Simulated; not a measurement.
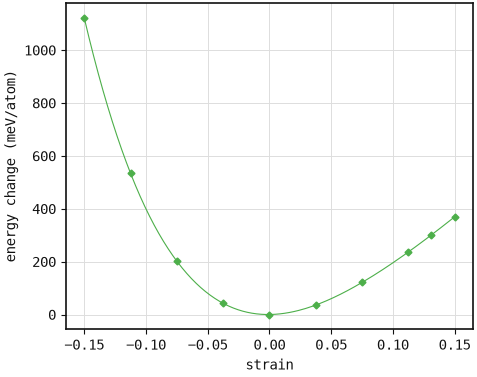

Plotted: energy change against strain.

Calculation: homogeneous strain of a crystal along one Voigt pattern with engineering shear, fractional coordinates fixed, by plane-wave density functional theory with PAW datasets, free energies less that of the undisturbed cell, pressure positive in compression; scalar-relativistic. Level: r2SCAN, no spin polarisation.

For which of these solids was it computed?
A. Cu, P6_3/mmc (No. 194), 11.4 Å³/atom, strain pattern [1, 1, 0, 0, 0, 0]
B. Si, P6_3/mmc (No. 194), 13.9 Å³/atom, strain pattern [1, 1, 0, 0, 0, 0]
C. TiAl₃, I4/mmm (No. 139), 15.7 Å³/atom, strain pattern [0, 0, 1, 0, 0, 0]

Answer. A, Cu: energy change from 0 meV/atom to 1121 meV/atom. The others give: TiAl₃, energy change from 0 meV/atom to 319 meV/atom; Si, energy change from −0.02 meV/atom to 66.15 meV/atom.

For Cu, limits of the calculation: reference crystal is not relaxed.

For Si, limits of the calculation: reference crystal is not relaxed.

Timing: 25 of the runs behind this (r2SCAN single point; inputs of 2 to 4 atoms) needed 7.4 to 75 s of wall time each (median 19 s), on one thread of various Arm Neoverse and Intel Xeon processors. The hosts were shared with other jobs. The program was a development build.
